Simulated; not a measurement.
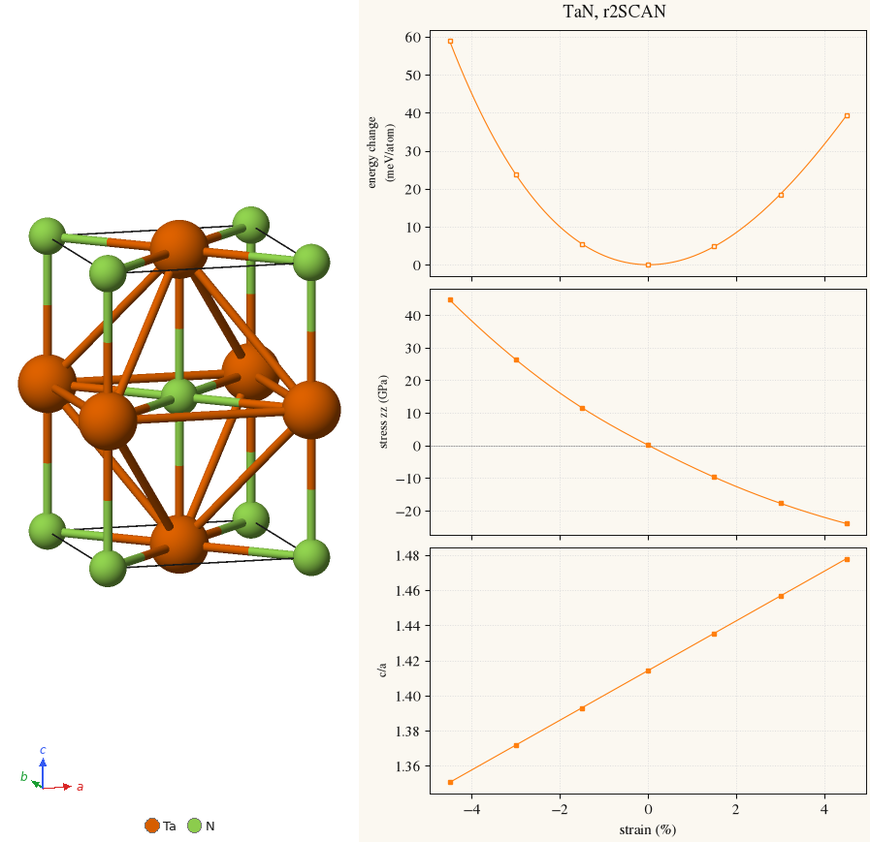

The figure shows the energy change, stress zz and c/a against strain for TaN, space group Fm-3m (No. 225). The cell is drawn beside the plot.

Structure:
```xyz
4
Lattice="2.1983 2.1983 0.0000 -2.1983 2.1983 0.0000 0.0000 0.0000 4.3965" Properties=species:S:1:pos:R:3 pbc="T T T"
Ta    0.0000    2.1983    0.0000
Ta    0.0000    0.0000    2.1983
N     0.0000    0.0000    0.0000
N     0.0000    2.1983    2.1983
```

Calculation: energy, stress and cell of a relaxed crystal along a series of strains, atoms and what the cell freedom names relaxed within the symmetry; stress is positive in compression; plane waves with PAW datasets, Γ-centred k mesh; energies extrapolated to zero smearing. Level: r2SCAN, no spin polarisation.

wave cutoff 500 eV; k mesh 16×16×12; occupations Gaussian; smearing width 0.1 eV; strain kind stretch along c with a and b held; cell freedom cell held, only c stretched.

Question: Is the starting structure at a minimum along this coordinate?

Answer: Yes: the energy rises on both sides of the starting structure, which is therefore a minimum along this path.

Question: What does the stress zz do across the range?

Answer: It falls from 44.69 GPa at strain −4.5 % to −23.97 GPa at 4.5 %, and changes sign near 0.0 %.

Question: Read off the course of the c/a.

Answer: It rises from 1.3506 at strain −4.5 % to 1.4779 at 4.5 %.

Question: Is there a gap?

Answer: No, the levels on the k mesh show a metal at every point.

Caveats: given cell holds a small stress on this mesh.

Cost: 7 timed runs behind this (r2SCAN single point; inputs of 4 atoms) took 20 to 49 s of wall time each (median 46 s), on one thread of Arm Neoverse V2 or Intel Xeon 6975P-C (Granite Rapids). Launch command: `dft run input.yaml --threads 1 --pin off --max-ram 2560MiB --backend cpu --events-out ev --progress --plain --runs-dir out`. The hosts were shared, and the program was a development build.
